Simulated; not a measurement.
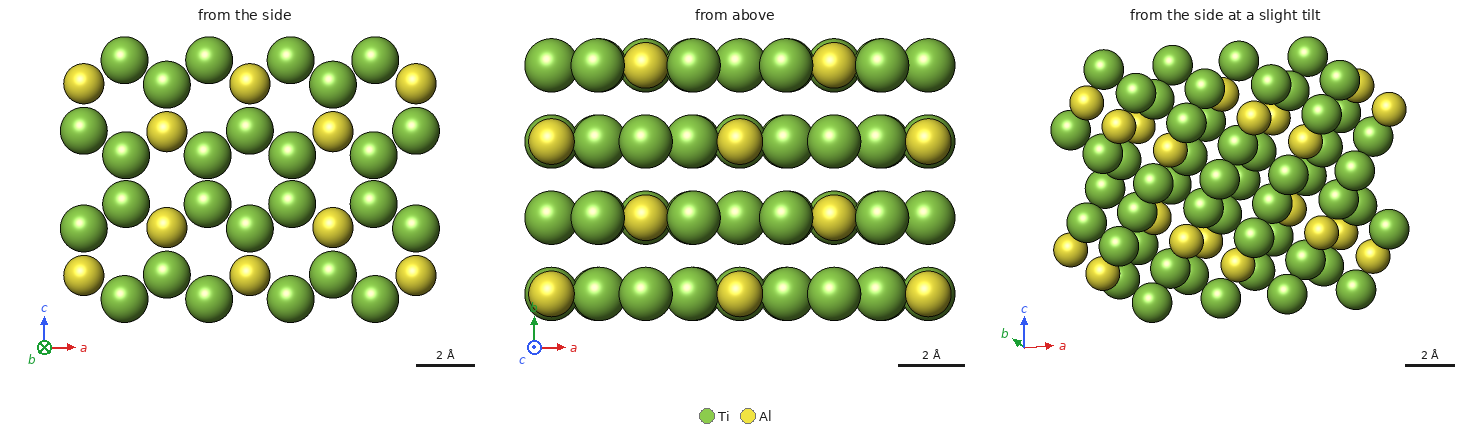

A spheres-only picture of a periodic slab, seen from the side, from above and from the side at a slight tilt. The surface normal points up in side views; the vacuum is left out. 2×2 cells are drawn in the plane, with atoms at the edges repeated.

The cell holds 12 Ti, 4 Al.

With which atoms do the two faces end?

The top face ends in Ti, the bottom face in Ti. The two faces are alike.

What height do the atoms span?

About 8 Å from the lowest to the highest atom.

What layers make up the slab, from top to bottom?

Eight planes: Ti / TiAl / TiAl / Ti / Ti / TiAl / TiAl / Ti.

The structure was taken from a structure as deposited in the Crystallography Open Database. The crystal was then opened or pressed together across a cut. The program was used for an electronic-structure calculation on it.

Time and hardware: the PBE single point behind this (16 atoms in its input) took 90 s on 2 threads of Arm Neoverse V2, with a peak memory of 1.8 GiB. The host was shared, so the time is rough. The program was a development build.
